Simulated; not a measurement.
**CsPbCl3: one change and its effect**

System: CsPbCl3 (5 atoms in the cell).
Method of run A: DFT, PBEsol, plane waves, PAW, no spin polarisation.

The structure derives from a Materials Project entry. Text and figures count atoms from 1; the logs count them from 0 in places.

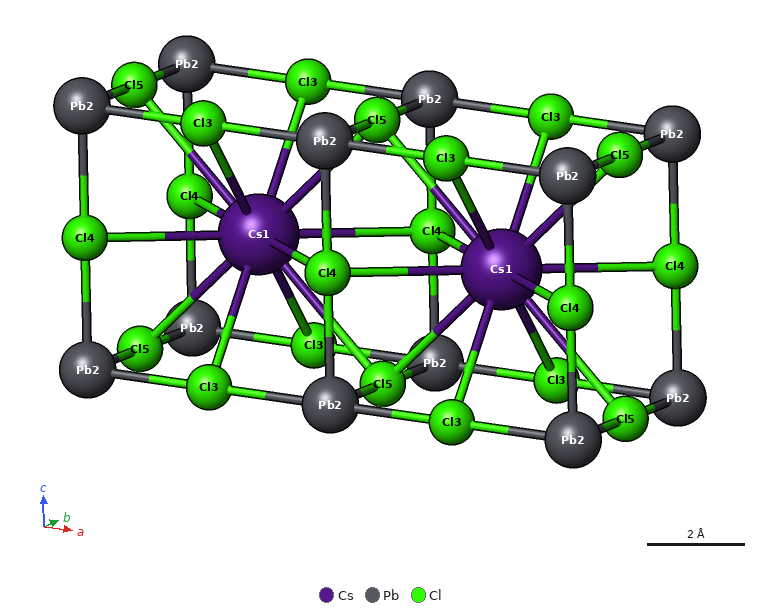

Fig. 1: The structure (ball-and-stick view of the cell of the calculation, repeated 2 × 1 × 1, seen slightly off an axis; atoms are numbered from 1 in the order of the input).

**Input, run A**
```yaml
crystal:
  lattice:
    - [4.0851852666, 2.3585828134, 3.0683999717]
    - [-4.0851852666, 2.3585828134, 3.0683999717]
    - [0.0, -4.7171656267, 3.0683999717]
  atoms:
    - { symbol: Cs, position: [0.5, 0.5, 0.5] }
    - { symbol: Pb, position: [0.0, 0.0, 0.0] }
    - { symbol: Cl, position: [0.5, 0.0001652038, 0.9998347962] }
    - { symbol: Cl, position: [0.0001652038, 0.9998347962, 0.5] }
    - { symbol: Cl, position: [0.9998347962, 0.5, 0.0001652038] }
basis:
  ecutwfc: 420
kpoints:
  mp_grid: { grid: [6, 6, 6] }
hamiltonian:
  xc: pbesol
scf:
  occupations: { method: gaussian, width: 0.05 }
  convergence: { dr2_threshold: 1.0e-11 }
output:
  forces: true
  eigenvalues: true
  stress: true
```

Launched with:
```bash
dft run input.yaml --threads 1 --pin off --max-ram 2560MiB --backend cpu --events-out ev --progress --plain --runs-dir out
```

Hardware: 1 thread of Intel Xeon @ 2.50GHz (Skylake/Cascade Lake), 189 GiB of memory available, shared host.

**Output, shortened to warnings, some set-up lines, iterations and results (run A)**
```
Basis set: ecut = 420 eV, 3479 PW (Γ), exchange–correlation on 80×80×80 points (8 copies of the dense FFT grid, shifted against one another)
Symmetry: 6 space group operations
k-points: 32 of 216 (time reversal used)
Initial density: superposition of atomic densities (neutral atoms: chi_scale 0, normalization atom), corrected by the library's trained network
[...]
SCF iter   1: F=—  HF=-20530.607896 eV  |F-HF|=—  |Δ(HF+E_count)|=         —  Δρ=3.13e-3  dr2=2.74e-2  ethr=1.77e-3  ⟨swp⟩=7.6  Hψ=4554  notcnv=0
SCF iter   2: F=—  HF=-20530.599323 eV  |F-HF|=—  |Δ(HF+E_count)|=   8.57e-3  Δρ=1.02e-3  dr2=2.13e-3  ethr=6.23e-5  ⟨swp⟩=2.0  Hψ=1463  notcnv=0  defer=11
SCF iter   3: F=—  HF=-20530.599017 eV  |F-HF|=—  |Δ(HF+E_count)|=   3.06e-4  Δρ=3.49e-4  dr2=1.71e-4  ethr=4.83e-6  ⟨swp⟩=2.1  Hψ=1499  notcnv=0
SCF iter   4: F=—  HF=-20530.599086 eV  |F-HF|=—  |Δ(HF+E_count)|=   6.90e-5  Δρ=7.36e-5  dr2=1.06e-5  ethr=3.88e-7  ⟨swp⟩=2.3  Hψ=1430  notcnv=0
SCF iter   5: F=—  HF=-20530.599077 eV  |F-HF|=—  |Δ(HF+E_count)|=   9.00e-6  Δρ=1.59e-5  dr2=4.06e-7  ethr=2.42e-8  ⟨swp⟩=2.0  Hψ=1289  notcnv=0
SCF iter   6: F=—  HF=-20530.599082 eV  |F-HF|=—  |Δ(HF+E_count)|=   4.96e-6  Δρ=1.77e-6  dr2=7.69e-9  ethr=9.22e-10  ⟨swp⟩=2.0  Hψ=1523  notcnv=0
SCF iter   7: F=—  HF=-20530.599082 eV  |F-HF|=—  |Δ(HF+E_count)|=   1.19e-8  Δρ=4.28e-7  dr2=4.69e-10  ethr=1.75e-11  ⟨swp⟩=2.0  Hψ=1505  notcnv=0
SCF iter   8: F=—  HF=-20530.599082 eV  |F-HF|=—  |Δ(HF+E_count)|=  2.80e-10  Δρ=7.74e-8  dr2=1.96e-11  ethr=1.07e-12  ⟨swp⟩=2.0  Hψ=1470  notcnv=0
SCF iter   9: F=-20530.599082 eV  HF=-20530.599082 eV  |F-HF|=1.46e-11  |Δ(HF+E_count)|=  3.27e-11  Δρ=2.13e-8  dr2=8.05e-13  ethr=1.00e-12  ⟨swp⟩=6.6  Hψ=4179  notcnv=0
SCF 1 converged in 9 iterations: F = -20530.599082 eV  dr2 = 8.05e-13
SCF converged after 9 iterations
Free energy (F): -20530.599082 eV
Harris-Foulkes:  -20530.599082 eV  (|F-HF|=1.46e-11)
Internal energy: -20530.599082 eV  (E = F + TS)
E sigma→0 (E₀):  -20530.599082 eV
Fermi energy:    4.675611 eV
--- Per-component energies (eV) ---
  E_band       = -240.510835
  E_kinetic    = 911.122187
  E_local      = -2676.631274  (includes V_loc(G=0)·N_el)
  E_nonlocal   = 470.218765
  E_hartree    = 1010.719464
  E_xc         = -710.275269
  E_vxc        = -623.425018  (∫ρ·V_xc dr)
  E_paw        = -17161.202006  (= ΣΔE_a)
  E_vpaw       = -343.234733  (= ΣTr[D̂ρ^β])
  E_aug_tail   = 0.000332  (compensation charges beyond the density's cutoff)
  E_ewald      = -2374.992855
  E_core_change = 0.441573  (= ΣΔE_core)
  E_smearing   = -0.000000  (= −TS)
  E_closure    = -0.000000  (closes the sum)
  Σ components = -20530.599082   (vs F -20530.599082, Δ=0.00e0)
--- Forces (eV/Å), atoms counted from 1 ---
  atom   1  Cs    -0.00000000    -0.00000000    -0.00000000
  atom   2  Pb    -0.00000000     0.00000000     0.00000000
  atom   3  Cl     0.00013040    -0.00022586     0.00000000
  atom   4  Cl    -0.00026081    -0.00000000    -0.00000000
  atom   5  Cl     0.00013040     0.00022586    -0.00000000
  max |Σ_I F_I| component: 1.90e-19 eV/Å
--- Stress (GPa, compression-positive) ---
       -0.322993      -0.000000       0.000000
       -0.000000      -0.322993       0.000000
        0.000000       0.000000       0.503507
  P = ⅓ Tr σ = -0.0475 GPa (-0.475 kbar)
```

For run B the input was changed thus:
```diff
-  convergence: { dr2_threshold: 1.0e-11 }
```

Predict how the results change.

Both reach the same energy, so the change doesn't alter the result. The SCF takes 6 iterations against 9.

**Output, shortened to warnings, some set-up lines, iterations and results (run B)**
```
Basis set: ecut = 420 eV, 3479 PW (Γ), exchange–correlation on 80×80×80 points (8 copies of the dense FFT grid, shifted against one another)
Symmetry: 6 space group operations
k-points: 32 of 216 (time reversal used)
Initial density: superposition of atomic densities (neutral atoms: chi_scale 0, normalization atom), corrected by the library's trained network
[...]
SCF iter   1: F=—  HF=-20530.607896 eV  |F-HF|=—  |Δ(HF+E_count)|=         —  Δρ=3.13e-3  dr2=2.74e-2  ethr=1.77e-3  ⟨swp⟩=7.6  Hψ=4554  notcnv=0
SCF iter   2: F=—  HF=-20530.599323 eV  |F-HF|=—  |Δ(HF+E_count)|=   8.57e-3  Δρ=1.02e-3  dr2=2.13e-3  ethr=6.23e-5  ⟨swp⟩=2.0  Hψ=1463  notcnv=0  defer=11
SCF iter   3: F=—  HF=-20530.599017 eV  |F-HF|=—  |Δ(HF+E_count)|=   3.06e-4  Δρ=3.49e-4  dr2=1.71e-4  ethr=4.83e-6  ⟨swp⟩=2.1  Hψ=1499  notcnv=0
SCF iter   4: F=—  HF=-20530.599086 eV  |F-HF|=—  |Δ(HF+E_count)|=   6.90e-5  Δρ=7.36e-5  dr2=1.06e-5  ethr=3.88e-7  ⟨swp⟩=2.3  Hψ=1430  notcnv=0
SCF iter   5: F=—  HF=-20530.599081 eV  |F-HF|=—  |Δ(HF+E_count)|=   5.15e-6  Δρ=1.59e-5  dr2=4.06e-7  ethr=2.42e-8  ⟨swp⟩=2.0  Hψ=1288  notcnv=0
SCF iter   6: F=-20530.599082 eV  HF=-20530.599082 eV  |F-HF|=9.72e-9  |Δ(HF+E_count)|=   1.11e-6  Δρ=1.77e-6  dr2=7.75e-9  ethr=2.27e-10  ⟨swp⟩=7.6  Hψ=4031  notcnv=0
SCF 1 converged in 6 iterations: F = -20530.599082 eV  dr2 = 7.75e-9
SCF converged after 6 iterations
Free energy (F): -20530.599082 eV
Harris-Foulkes:  -20530.599082 eV  (|F-HF|=9.72e-9)
Internal energy: -20530.599082 eV  (E = F + TS)
E sigma→0 (E₀):  -20530.599082 eV
Fermi energy:    4.675666 eV
--- Per-component energies (eV) ---
  E_band       = -240.509947
  E_kinetic    = 911.122154
  E_local      = -2676.631716  (includes V_loc(G=0)·N_el)
  E_nonlocal   = 470.219211
  E_hartree    = 1010.719766
  E_xc         = -710.275248
  E_vxc        = -623.424984  (∫ρ·V_xc dr)
  E_paw        = -17161.202299  (= ΣΔE_a)
  E_vpaw       = -343.235047  (= ΣTr[D̂ρ^β])
  E_aug_tail   = 0.000332  (compensation charges beyond the density's cutoff)
  E_ewald      = -2374.992855
  E_core_change = 0.441573  (= ΣΔE_core)
  E_smearing   = -0.000000  (= −TS)
  E_closure    = -0.000000  (closes the sum)
  Σ components = -20530.599082   (vs F -20530.599082, Δ=0.00e0)
--- Forces (eV/Å), atoms counted from 1 ---
  atom   1  Cs     0.00000000    -0.00000000    -0.00000000
  atom   2  Pb    -0.00000000     0.00000000     0.00000000
  atom   3  Cl     0.00013037    -0.00022581     0.00000000
  atom   4  Cl    -0.00026075    -0.00000000    -0.00000000
  atom   5  Cl     0.00013037     0.00022581    -0.00000000
  max |Σ_I F_I| component: 1.90e-19 eV/Å
--- Stress (GPa, compression-positive) ---
       -0.322956      -0.000000       0.000000
       -0.000000      -0.322956       0.000000
        0.000000       0.000000       0.503518
  P = ⅓ Tr σ = -0.0475 GPa (-0.475 kbar)
```

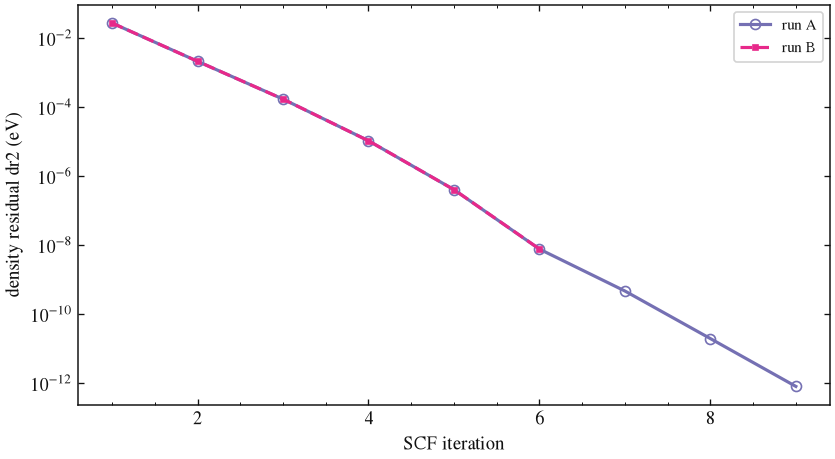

Fig. 2: Convergence of the two runs: density residual dr2 against the SCF iteration. Run A takes 9 iterations in all, and run B takes 6.

**The two runs side by side**

```csv
quantity,run A,run B
outcome,converged,converged
free energy per atom (eV),−4106.1198,−4106.1198
gap on the mesh (eV),1.62,1.62
pressure (GPa),−0.05,−0.05
largest force (eV/Å),0.000,0.000
SCF iterations,9,6
irreducible k-points,32,32
plane waves at Γ,3479,3479
wall time (shared host),33 s,25 s
```

For both runs: Spin–orbit coupling is left out, which matters for Pb.
